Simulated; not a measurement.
## Electronic structure of SnO₂ in real space

The calculation's input:

```
crystal:
  lattice:
    - [3.2111798104, 0.0, 0.0]
    - [-1.6055899052, 2.7809632919, 0.0]
    - [0.0, 0.0, 10.3330629359]
  atoms:
    - { symbol: Sn, position: [-0.2587800349, -0.2251202659, 0.5] }
    - { symbol: Sn, position: [0.2587800349, 0.2251202659, 0.0] }
    - { symbol: O, position: [0.4046009711, 0.1053547757, 0.4017901351] }
    - { symbol: O, position: [0.9287323623, 0.5613118909, 0.0982098649] }
    - { symbol: O, position: [0.0712676377, 0.4386881091, 0.5982098649] }
    - { symbol: O, position: [0.5953990289, 0.8946452243, 0.9017901351] }
basis:
  ecutwfc: 520.0
kpoints:
  mp_grid: { grid: [12, 12, 4] }
hamiltonian:
  xc: pbe
  dispersion: d3bj
scf:
  occupations: { method: gaussian, width: 0.05 }
output:
  forces: true
  stress: true
  eigenvalues: true
  write_density: true
  write_potential: true
  elf: true
  volumetric_format: npy
```

Command:

```sh
dft run input.yaml --threads 2 --pin off --max-ram 4096MiB --backend cpu --events-out ev --progress --plain --runs-dir out
```

Below, planes, directions and counts refer to the conventional cell (a = 3.21 Å, b = 10.33 Å, c = 3.21 Å, α = 90.00°, β = 120.00°, γ = 90.00°).

Space group P2₁; a cell that goes back to a database of computed crystals (as listed there, or changed since), not necessarily the ambient phase.

Level of theory: DFT PBE+D3(BJ), scalar-relativistic, plane waves, PAW.

In a PAW calculation such maps are meaningful between the atoms, not at the nuclei.

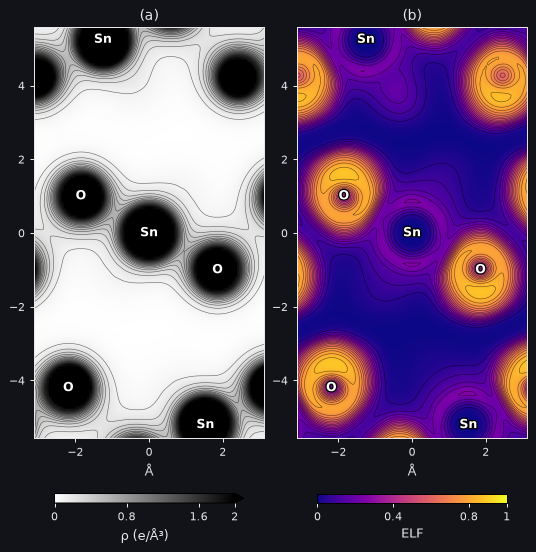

Figure 1. (a) valence electron density; (b) ELF on the (111) plane of the conventional cell.

### Describe what can be read from this map.

The section cuts through Sn and O sites. Atoms just off the plane (O, 0.3 Å away) can leave unmarked features too. Sn–O (2.11 Å): ρ at the midpoint is about 0.62 e/Å³; the ELF peaks at about 0.80 in the valence shell of O, 0.6 Å from its nucleus, and is about 0.25 at the midpoint: no localised pair shows between them. Between the atoms the lowest density in this plane is 0.005 e/Å³. The ELF also peaks beside O, away from the bonds: lone-pair regions.

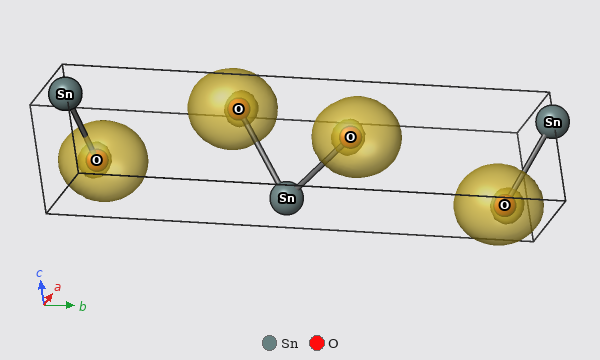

Figure 2. Isosurface of the ELF at 0.7 (yellow), seen at an oblique angle. Only the valence region is drawn (cores and ρ < 0.01 e/Å³ removed). Sticks mark near contacts.

### Where are the electrons localised?

The surface consists of four regions wrapped around O (the valence shell of each), counted in one cell of 6 atoms. Regions shared between cells count once.

### Does the calculation make it a metal, or give it a gap?

It is gapped, with a Kohn–Sham gap of 2.2 eV on the k-point mesh (the band edges may lie off the mesh, which would make the gap smaller).

Time and hardware: the PBE+D3(BJ) single point behind this (6 atoms in its input) took 58 s of wall time on 2 threads of Arm Neoverse V1, with a peak memory of 0.82 GiB. The host was shared, and the program was a development build.
